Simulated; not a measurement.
Input

```
crystal:
  lattice:
    - [3.9144934694, 0.0, 0.0]
    - [0.0, 3.9144934694, 0.0]
    - [0.0, 0.0, 3.9144934694]
  atoms:
    - { symbol: K, position: [0.0, 0.0, 0.0] }
    - { symbol: Cl, position: [0.5, 0.5, 0.5] }
hamiltonian:
  xc: pbesol
  pseudopotentials: { kind: paw }
kpoints:
  mp_grid: { grid: [7, 7, 7] }
scf:
  occupations: { method: fermi_dirac, width: 0.05 }
output:
  forces: true
  stress: true
  eigenvalues: true
  write_density: true
  write_potential: true
  elf: true
  volumetric_format: npy
```

Command:

```sh
dft run input.yaml --threads 2 --pin off --max-ram 5632MiB --backend cpu --events-out ev --progress --plain --runs-dir out
```

Below, planes, directions and counts refer to the conventional cell (a = 3.91 Å, b = 3.91 Å, c = 3.91 Å, α = 90.00°, β = 90.00°, γ = 90.00°).

Space group Pm-3m; a cell that goes back to a database of computed crystals (as listed there, or changed since), not necessarily the ambient phase; computed pressure about −2 GPa in this cell.

The calculation used Kohn-Sham DFT of a periodic cell, PBEsol, built-in PAW.

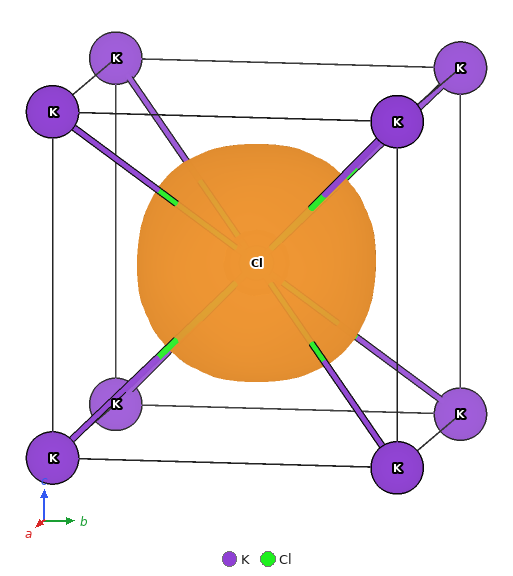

KCl. Isosurface of the electron localisation function at 0.65 (orange), seen slightly off an axis. Core shells and regions of very low density are left out. Sticks mark near contacts.

Core electrons are frozen (PAW), and the valence fields are smoothed inside the atomic spheres.

> Identify the bonds, lone pairs and shells in this picture.

The surface consists of one region wrapped around Cl (its valence shell), counted in one cell of 2 atoms. Regions shared between cells count once.

Values along some short contacts:
K–Cl (3.39 Å): the ELF is about 0.05 at the midpoint; a largely ionic contact.

> Does the calculation give a band gap?

It is gapped, with a Kohn–Sham gap of 4.4 eV on the k-point mesh, an upper bound to the gap of this method.

Run time: the PBEsol single point behind this (2 atoms in its input) took 0.34 s (wall time) on 2 threads of AMD EPYC 9R45 (Zen 5), with a peak memory of 0.34 GiB. The host was shared, so the time is rough. The program was a development build.
